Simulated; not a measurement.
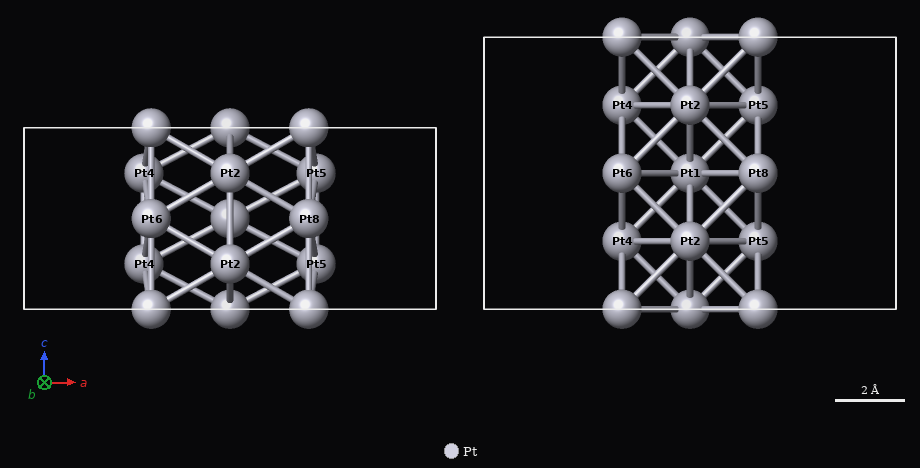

Two geometries of a wire of composition Pt, drawn at one scale. One is the start of a relaxation, the other its converged end. Style: ball-and-stick. Shown: the 2 repeat of the cell, with the vacuum cut short, along the b axis.

Level of theory: DFT PBE, scalar-relativistic, plane waves, PAW. Set-up: plane-wave cutoff 420 eV; k-point mesh 1 × 1 × 14; occupations gaussian; smearing width 0.05 eV; no spin polarisation; cell relaxed at fixed a, b, alpha, beta, gamma; force threshold 0.02 eV/Å; at most 45 steps.

> Which of the two is the end point?

The left one is the relaxed one. Case: wire along [0 0 1], 9 atoms a period. Over 12 accepted moves (14 points after the start) the energy falls by 4.288 eV per cell of the calculation. The largest force component goes from 1.2 to 0.01 eV/Å. The line search rejected the trial step at point 10 of the run, counted from 0. The SCF was repeated once at an unchanged geometry on a basis and grid sized afresh for the cell, which shifted the energy by 14.0 meV per cell of the calculation at most. The largest moves, 0.53 Å, are those of Pt atoms. Along the periodic axis the drawn cell goes c 7.940 → 5.293 Å (−33.3 %). Near-neighbour distances that change, for instance: Pt–Pt 3.970 → 2.646 Å, Pt–Pt 2.807 → 3.554 Å, Pt–Pt 2.807 → 3.251 Å, Pt–Pt 2.807 → 2.661 Å. New near contacts form, among them: Pt–Pt (3.97 → 2.65 Å). Bond angles that change, for instance: Pt–Pt–Pt 90.0° → 55.5°, Pt–Pt–Pt 90.0° → 59.6°, Pt–Pt–Pt 90.0° → 119.5°.

Limits of the set-up: the k-point mesh may be coarse for a cell with partly filled bands.

The PBE cell relaxation behind this (9 atoms in its input) needed 4.2 min of wall time on 4 threads of AMD EPYC 7R43 (Zen 3), with a peak memory of 1.7 GiB. Launch command: `dft run input.yaml --threads 4 --pin off --max-ram 11264MiB --backend cpu --events-out ev --progress --plain --runs-dir out`. The host was shared, and the program was a development build.
